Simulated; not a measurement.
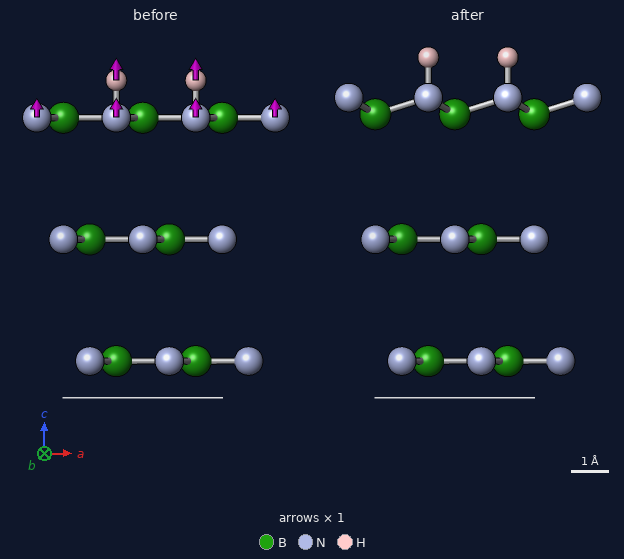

The structure of a slab of composition B3HN3 (cut from the R3m phase) before (left) and after (right) a constrained relaxation, at one scale. The purple arrows give the displacements, at their true length.

The picture is a ball-and-stick view of the 2 × 3 repeat of the cell, outlined in the plane, without the vacuum, seen along the b axis.

Case: H put at a top N site. The slab is the (0 0 1) face of BN with H on it. 2 atoms are held fixed.

Method: DFT PBE+D3(BJ), scalar-relativistic, plane waves, PAW. (plane-wave cutoff 420 eV; k-point mesh 12 × 12 × 1; occupations gaussian; smearing width 0.05 eV; collinear spin; dipole correction; atoms relaxed in a fixed cell; force threshold 0.03 eV/Å; at most 70 steps)

Q: Summarise the run.

A: The atom that moves furthest is the H atom (0.63 Å along the normal (+c)). By element the largest moves are H 0.63 Å, N 0.55 Å, B 0.10 Å. The lattice vectors keep their values. Near-neighbour distances that change, for instance: H–N 1.020 → 1.099 Å, B–N 1.447 → 1.517 Å. Bond angles that change, for instance: B–N–H 90.1° → 107.5°, B–N–B 120.0° → 111.4°, N–B–N 120.0° → 111.4°. Over 10 accepted moves (12 points after the start) the energy falls by 1.146 eV per cell of the calculation. Largest force component left free by the constraints: 3.7 eV/Å at the start, 0.0083 eV/Å at the end. The line search rejected the trial step at point 3 of the run, counted from 0. 1 step only repeated the SCF at the same geometry. The program noted that the starting moments weren't kept.

Limits of the set-up: the periodic images lie only 2.5 Å apart, so the values are limited by the cell's size.

Run time: the PBE+D3(BJ) relaxation behind this (7 atoms in its input) needed 4.7 min of wall time on one thread of Arm Neoverse V1, with a peak memory of 0.4 GiB. Command: `dft run input.yaml --threads 1 --pin off --max-ram 2560MiB --backend cpu --events-out ev --progress --plain --runs-dir out`. The host was shared, and the program was a development build.
